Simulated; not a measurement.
# Single-point calculation of CoSi

The run: single-point calculation of CoSi (2 atoms in the cell). Method and program: DFT, PBE, PAW with the program's default frozen-core files, scalar-relativistic, spin-polarised.

The structure derives from a Materials Project entry. It belongs to a series of runs on one base structure; here: total moment held at 0.68 μB, PAW files. Figures and captions count atoms from 1; the log counts them from 0 in places.

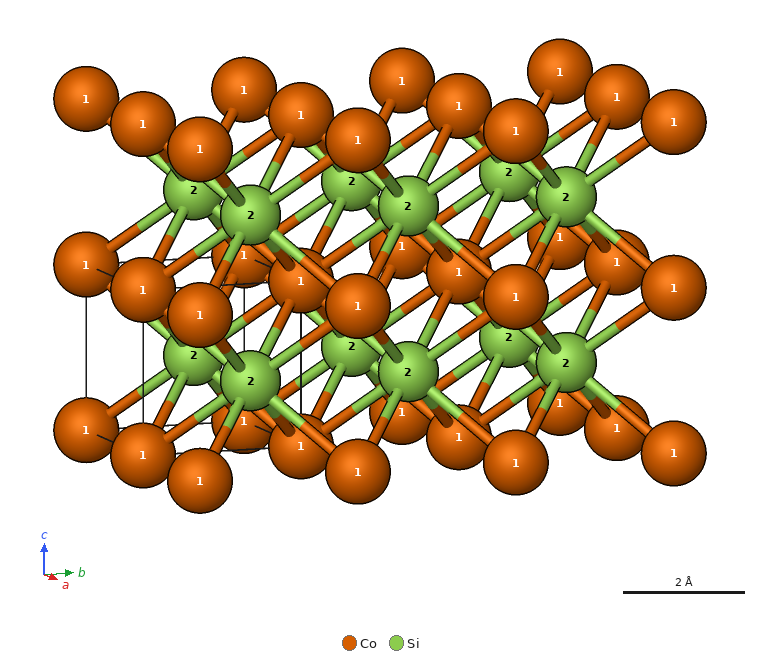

*The structure (ball-and-stick view of the cell of the calculation, repeated 2 × 3 × 2, seen slightly off an axis; atoms are numbered from 1 in the order of the input).*

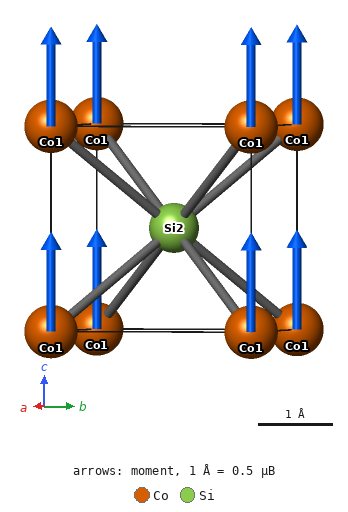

*Magnetic moments of the sites as blue arrows (ball-and-stick view of the cell of the calculation, seen at an oblique angle; atoms are numbered from 1 in the order of the input); small moments hardly show. The run is collinear, so the axis drawn is arbitrary.*

Site moments: Co1 (0.68 μB). They are counted near the atoms and needn't add up to the moment of the cell.

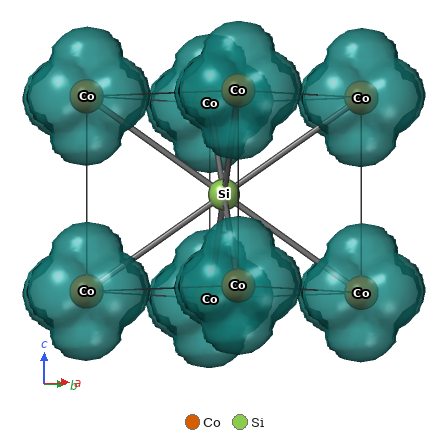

*Isosurface of the magnetisation density (up minus down) at +0.03 e/Å³ (teal), seen at an oblique angle. Sticks mark near contacts. The outline is the cell set on symmetry axes.*

The cell of the calculation (2 atoms) carries 0.7 μB net. The plotted fields are those of the smooth pseudo-waves, so they aren't physical inside the PAW spheres.

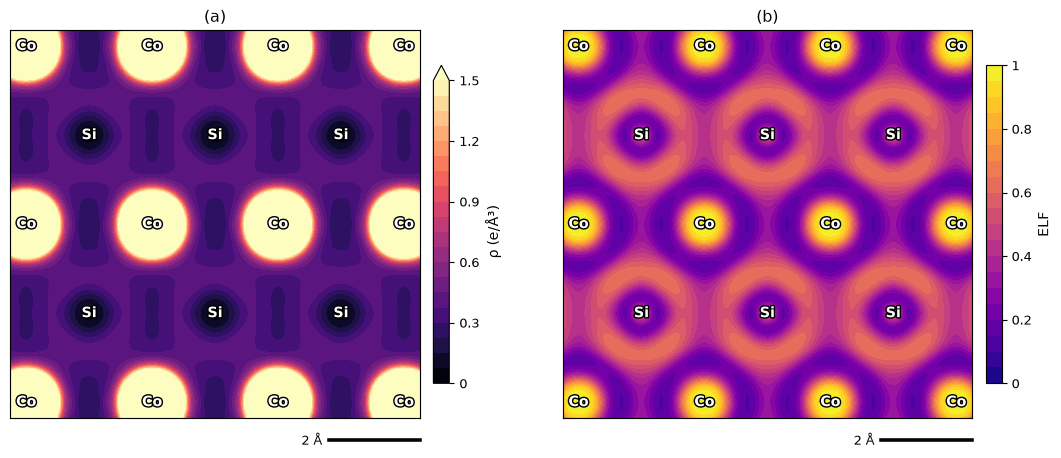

*(a) valence charge density (pseudo); (b) electron localisation function on the (101) plane of the conventional cell.*

The section cuts through Co and Si sites. Co–Si (2.41 Å): ρ at the midpoint is about 0.41 e/Å³; the ELF is about 0.45 at the midpoint. Away from the nuclei the density in this plane falls to 0.27 e/Å³ at its lowest. The strong features right at Co lie inside the PAW spheres (semicore, d or f shells) and say nothing about bonding.

The input and output of the run follow.

Input file:
```yaml
crystal:
  lattice:
    - [2.781334, 0.0, 0.0]
    - [0.0, 2.781334, 0.0]
    - [0.0, 0.0, 2.781334]
  atoms:
    - { symbol: Co, position: [0.0, 0.0, 0.0], spin: 0.68 }
    - { symbol: Si, position: [0.5, 0.5, 0.5] }
magnetization:
  spin_polarized: true
  initial_magnetization: 0.68
  spin_locking: { lock_magnetization: hard }
kpoints:
  mp_grid: { grid: [14, 14, 14] }
scf:
  occupations: { method: fermi_dirac, width: 0.03 }
  lower_state_search: "off"
hamiltonian:
  xc: pbe
  pseudopotentials: { kind: paw }
output:
  forces: true
  stress: true
  eigenvalues: true
  write_density: true
  write_potential: true
  elf: true
  volumetric_format: npy
```

Run as:
```bash
dft run input.yaml --threads 1 --pin off --max-ram 3072MiB --backend cpu --events-out ev --progress --plain --runs-dir out
```

Log:
```
Warning: output.stress: scf.convergence.dr2_threshold = 1e-7 eV (the SCF's general default) is looser than the 2e-10 eV advised for a printed stress (1e-10 eV for each atom of the cell: 2). What an SCF threshold leaves in a stress goes as its square root, and in the free energy as the threshold itself, and one threshold admits the most on a small cell: of the crystals measured, under no hybrid functional and no lock of the moments, on runs that ended without the residual-converged pass, on stresses that held no estimate of that error, the worst erred by over 100 MPa in a component at 1e-7 eV an atom and by under 5 at 1e-10. Set scf.convergence.dr2_threshold to 2e-10 eV or tighter. The threshold is an SCF's pass mark: one that does not reach it within its budget of iterations ends unconverged, or closes short of it on a stop that the run arms, and scf.convergence.dr2_threshold's page says what that costs each kind of run
Engine: dft, x86_64-unknown-linux-gnu
Pseudopotentials: kind: paw
Pseudopotential: Co, paw, valence charge 17, recommended cutoff 420 eV (normal), Co.paw
Pseudopotential: Si, paw, valence charge 4, recommended cutoff 420 eV (normal), Si.paw
Functional definition: PBE
  parameter kappa = 0.804
  parameter beta = 0.06672455060314922
  exchange = pbe_x(kappa = kappa, mu = beta*pi^2/3)
  correlation = pbe_c(beta = beta)
Crystal: 2 atoms, lattice volume = 21.516 Å³
Basis set: ecut = 420 eV, 437 PW (Γ), exchange–correlation on 40×40×40 points (8 copies of the dense FFT grid, shifted against one another)
Bands: 15, of which v1, the nominal top of the filled ones, is band 11 counted from 1 (10 counted from 0)
Symmetry: 48 space group operations
Space group: Pm-3m (ITA 221), of the structure as read, at distance tolerance 2.8e-5 Å
Magnetic group: BNS 221.92 (UNI 1594), of the structure as read, at distance tolerance 2.8e-5 Å
k-points: 120 of 2744
Non-local potential: Co, projectors of the file, l = 0: 3, l = 1: 2, l = 2: 3, l = 3: 1
Non-local potential: Si, projectors of the file, l = 0: 2, l = 1: 2, l = 2: 2
PAW form: soft (Blöchl's): semilocal exchange-correlation on the pseudo side does not see the compensation charge
PAW one-centre angular grid: Co, 590 points (default); XC on 64 Gauss nodes
PAW one-centre angular grid: Si, 110 points (default); XC on 64 Gauss nodes
Initial density: superposition of atomic densities (chi_scale 0.1, normalization cell)
Starting moments: Σ|m| = 0.68 μB on 1 of 2 sites
Initial wavefunctions: pseudopotential atomic-orbital guess
Functional: x = pbe(κ = 0.804, μ = 0.2195149727645171), c = pbe(β = 0.06672455060314922)
SCF iter   1: F=—  HF=-5763.130719 eV  |F-HF|=—  |Δ(HF+E_count)|=         —  Δρ=5.16e-2 (↑5.16e-2 ↓4.92e-2)  dr2=2.29e0  dr2_m=1.83e-2  M=0.680 μB ∫|m|=0.680 μB  β_m=0.30  ethr=3.10e-3  ⟨swp⟩=4.3  Hψ=17243  notcnv=0
preconditioner: auto → none  [metal: Δε(μ)=0.009 eV  Ē_g=9.444 eV  σ=0.030 eV  W_gap=0.07  n_scr=6 (ndim 8)  ℏωp=28.9 eV  f_vac=0.000  D(μ)=1.70/eV (n_scr^D=18)  sad-step TF]
SCF iter   2: F=—  HF=-5762.892296 eV  |F-HF|=—  |Δ(HF+E_count)|=   2.38e-1  Δρ=3.13e-2 (↑2.04e-2 ↓3.13e-2)  dr2=3.19e-1  dr2_m=1.98e-2  M=0.680 μB ∫|m|=0.684 μB  β_m=0.30  ethr=3.10e-3  ⟨swp⟩=2.0  Hψ=7341  notcnv=0  defer=49
SCF iter   3: F=—  HF=-5762.792642 eV  |F-HF|=—  |Δ(HF+E_count)|=   9.97e-2  Δρ=1.65e-2 (↑1.02e-2 ↓1.65e-2)  dr2=1.05e-1  dr2_m=1.21e-2  M=0.680 μB ∫|m|=0.687 μB  β_m=0.49  ethr=1.52e-3  ⟨swp⟩=2.8  Hψ=6159  notcnv=0  defer=49
SCF iter   4: F=—  HF=-5762.761241 eV  |F-HF|=—  |Δ(HF+E_count)|=   3.14e-2  Δρ=9.16e-3 (↑3.07e-3 ↓9.16e-3)  dr2=1.06e-2  dr2_m=4.12e-3  M=0.680 μB ∫|m|=0.697 μB  β_m=0.75  ethr=5.00e-4  ⟨swp⟩=2.0  Hψ=6134  notcnv=0  defer=49
SCF iter   5: F=—  HF=-5762.762567 eV  |F-HF|=—  |Δ(HF+E_count)|=   1.33e-3  Δρ=2.44e-3 (↑2.44e-3 ↓1.59e-3)  dr2=3.59e-3  dr2_m=8.34e-5  M=0.680 μB ∫|m|=0.708 μB  β_m=0.82  ethr=5.04e-5  ⟨swp⟩=2.1  Hψ=7100  notcnv=0  defer=47
SCF iter   6: F=—  HF=-5762.762137 eV  |F-HF|=—  |Δ(HF+E_count)|=   4.30e-4  Δρ=7.16e-4 (↑7.16e-4 ↓1.95e-4)  dr2=8.71e-5  dr2_m=2.88e-5  M=0.680 μB ∫|m|=0.712 μB  β_m=0.87  ethr=1.71e-5  ⟨swp⟩=1.1  Hψ=4172  notcnv=0  defer=44
SCF iter   7: F=—  HF=-5762.762139 eV  |F-HF|=—  |Δ(HF+E_count)|=   2.30e-6  Δρ=3.13e-4 (↑9.63e-5 ↓3.13e-4)  dr2=2.74e-5  dr2_m=2.40e-6  M=0.680 μB ∫|m|=0.714 μB  β_m=0.94  ethr=4.15e-7  ⟨swp⟩=2.2  Hψ=4952  notcnv=0  defer=43
SCF iter   8: F=—  HF=-5762.762136 eV  |F-HF|=—  |Δ(HF+E_count)|=   2.63e-6  Δρ=3.31e-5 (↑3.31e-5 ↓4.88e-6)  dr2=1.01e-7  dr2_m=5.79e-8  M=0.680 μB ∫|m|=0.714 μB  β_m=0.94  ethr=1.31e-7  ⟨swp⟩=1.5  Hψ=3888  notcnv=0  defer=43
SCF iter   9: F=-5762.762136 eV  HF=-5762.762136 eV  |F-HF|=4.06e-10  |Δ(HF+E_count)|=   1.24e-8  Δρ=4.11e-6 (↑4.11e-6 ↓3.36e-6)  dr2=5.76e-10  dr2_m=2.61e-9  M=0.680 μB ∫|m|=0.714 μB  ethr=4.76e-10  ⟨swp⟩=8.0  Hψ=18852  notcnv=0
SCF 1 converged in 9 iterations: F = -5762.762136 eV  dr2 = 5.76e-10
  greatest PAW one-centre occupation: 1.001 electrons in one spin orbital (limit 2), on the Co atom at site 0 (counted from 0), in its partial waves of l = 1
SCF converged after 9 iterations
Stability checked in part: among states of this total moment the steps that led to this state did not find it unstable. No probe was made; neither looks for a lower state of another moment (fixed_total_moment; see scf.lower_state_search)
Magnetization: 0.6800 μB (10.8400 up, 10.1600 down)
Absolute magnetization: 0.7142 μB (∫|ρ↑−ρ↓|, with the PAW one-centre terms)
Spin contamination: 0.0097 ħ² per cell (⟨S²⟩ above its minimum at these occupations)
Per-site moments (μB) at R_I (Å): [(0.6767413686048233, 0.9935911839188726), (0.01347702266446671, 0.9935911839188726)]
Free energy (F): -5762.762136 eV
Harris-Foulkes:  -5762.762136 eV  (|F-HF|=4.06e-10)
Internal energy: -5762.756741 eV  (E = F + TS)
E sigma→0 (E₀):  -5762.759439 eV
Entropy (-TS):   -0.005395 eV (-2.698 meV/atom)
Fermi energy:    17.554201 (↑ 17.581305, ↓ 17.527096) eV
--- Per-component energies (eV) ---
  E_band       = -230.182545
  E_kinetic    = 502.737399
  E_local      = -3491.143590  (includes V_loc(G=0)·N_el)
  E_nonlocal   = 481.262488
  E_hartree    = 1514.510666
  E_xc         = -217.210206
  E_vxc        = -256.139441  (∫ρ·V_xc dr)
  E_paw        = -2030.459179  (= ΣΔE_a)
  E_vpaw       = -495.920760  (= ΣTr[D̂ρ^β])
  E_aug_tail   = 0.000098  (compensation charges beyond the density's cutoff)
  E_ewald      = -2522.454418
  E_smearing   = -0.005395  (= −TS)
  E_closure    = 0.000000  (closes the sum)
  Σ components = -5762.762136   (vs F -5762.762136, Δ=0.00e0)
--- Forces (eV/Å), atoms counted from 1 ---
  atom   1  Co    -0.00000000     0.00000000     0.00000000
  atom   2  Si     0.00000000    -0.00000000     0.00000000
  max |Σ_I F_I| component: 1.13e-30 eV/Å
--- Stress (GPa, compression-positive) ---
        1.193829       0.000000       0.000000
       -0.000000       1.193829      -0.000000
        0.000000       0.000000       1.193829
  P = ⅓ Tr σ = 1.1938 GPa (11.938 kbar)
--- Band table (eV; the first three rows and the last of 240) ---
  k-point 0 ↑: bands = ["-78.2138", "-41.5008", "-41.5008", "-41.5008", "3.1737", "13.2096", "13.2096", "15.8143", "15.8143", "15.8143", "20.4177", "20.4177", "20.4177", "24.8325", "24.8325"]
  k-point 1 ↑: bands = ["-78.2136", "-41.5037", "-41.5006", "-41.5006", "3.2722", "13.1667", "13.2415", "15.7283", "15.7283", "15.8215", "19.7350", "20.5878", "20.5878", "24.8036", "25.4611"]
  k-point 2 ↑: bands = ["-78.2130", "-41.5117", "-41.5000", "-41.5000", "3.5659", "12.9836", "13.3328", "15.5092", "15.5092", "15.8417", "18.4734", "21.0610", "21.0610", "24.7190", "26.5040"]
  k-point 119 ↓: bands = ["-77.3944", "-40.7610", "-40.7610", "-40.7610", "11.6204", "11.6204", "11.6204", "15.8004", "17.4049", "17.4049", "18.7385", "18.7385", "18.7385", "21.1590", "21.1590"]
```

File rho_z.tsv:
```
# z_ang	rho[e/angstrom^3]	rho_spin[e/angstrom^3]
# format = dft-planar-average/11
# lattice	2.781334000	0.000000000	0.000000000
# lattice	0.000000000	2.781334000	0.000000000
# lattice	0.000000000	0.000000000	2.781334000
# sites	2
# site	27	0.000000000	0.000000000	0.000000000
# site	14	1.390667000	1.390667000	1.390667000
0.000000	3.024374e0	1.491406e-1
0.139067	2.625790e0	1.158380e-1
0.278133	1.794764e0	5.985822e-2
0.417200	1.090719e0	2.854874e-2
0.556267	6.862757e-1	1.689532e-2
0.695334	4.914108e-1	1.080802e-2
0.834400	4.010893e-1	5.881783e-3
0.973467	3.569741e-1	2.839828e-3
1.112534	3.308310e-1	1.006725e-3
1.251600	3.152192e-1	-1.190449e-5
1.390667	3.099324e-1	-3.792446e-4
1.529734	3.152192e-1	-1.190449e-5
1.668800	3.308310e-1	1.006725e-3
1.807867	3.569741e-1	2.839828e-3
1.946934	4.010893e-1	5.881783e-3
2.086000	4.914108e-1	1.080802e-2
2.225067	6.862757e-1	1.689532e-2
2.364134	1.090719e0	2.854874e-2
2.503201	1.794764e0	5.985822e-2
2.642267	2.625790e0	1.158380e-1
```

File v_z.tsv:
```
# z_ang	v_es[eV]	v_tot_up[eV]	v_tot_dn[eV]
# format = dft-planar-average/11
# xc	pbe
# density_cutoff_ev	1680
# datasets	Co=:simpson_from_first_knot:soft	Si=:simpson_from_first_knot:soft
# lattice	2.781334000	0.000000000	0.000000000
# lattice	0.000000000	2.781334000	0.000000000
# lattice	0.000000000	0.000000000	2.781334000
# sites	2
# site	27	0.000000000	0.000000000	0.000000000
# site	14	1.390667000	1.390667000	1.390667000
0.000000	2.659267e0	-1.194568e1	-1.178606e1
0.139067	3.076810e0	-1.134768e1	-1.122583e1
0.278133	4.226824e0	-9.729774e0	-9.684189e0
0.417200	5.828725e0	-7.523891e0	-7.524496e0
0.556267	7.420782e0	-5.348790e0	-5.326171e0
0.695334	8.174807e0	-4.069085e0	-3.999280e0
0.834400	7.628114e0	-4.328461e0	-4.240768e0
0.973467	6.094822e0	-5.959520e0	-5.898486e0
1.112534	4.321446e0	-7.965687e0	-7.969047e0
1.251600	3.033282e0	-9.405124e0	-9.457320e0
1.390667	2.570758e0	-9.912036e0	-9.976952e0
1.529734	3.033282e0	-9.405124e0	-9.457320e0
1.668800	4.321446e0	-7.965687e0	-7.969047e0
1.807867	6.094822e0	-5.959520e0	-5.898486e0
1.946934	7.628114e0	-4.328461e0	-4.240768e0
2.086000	8.174807e0	-4.069085e0	-3.999280e0
2.225067	7.420782e0	-5.348790e0	-5.326171e0
2.364134	5.828725e0	-7.523891e0	-7.524496e0
2.503201	4.226824e0	-9.729774e0	-9.684189e0
2.642267	3.076810e0	-1.134768e1	-1.122583e1
```

Key numbers:

| quantity | value |
| --- | --- |
| outcome | converged |
| space group (tolerance 0.01 Å) | Pm-3m (221) |
| electrons treated | 21 |
| free energy | −5762.7621 eV |
| Fermi energy | 17.554 eV |
| net moment of the cell | 0.68 μB |
| integrated absolute moment | 0.71 μB |
| pressure | 1.19 GPa |
| largest force (length of the vector) | under 0.001 eV/Å |
| hardware | 1 thread of Intel Xeon @ 2.50GHz (Skylake/Cascade Lake), 32 GiB of memory available, shared host |
| wall time | 6.6 s |
| peak memory | 0.41 GiB |

Warnings of the run: the SCF threshold is looser than advised for the printed stress.
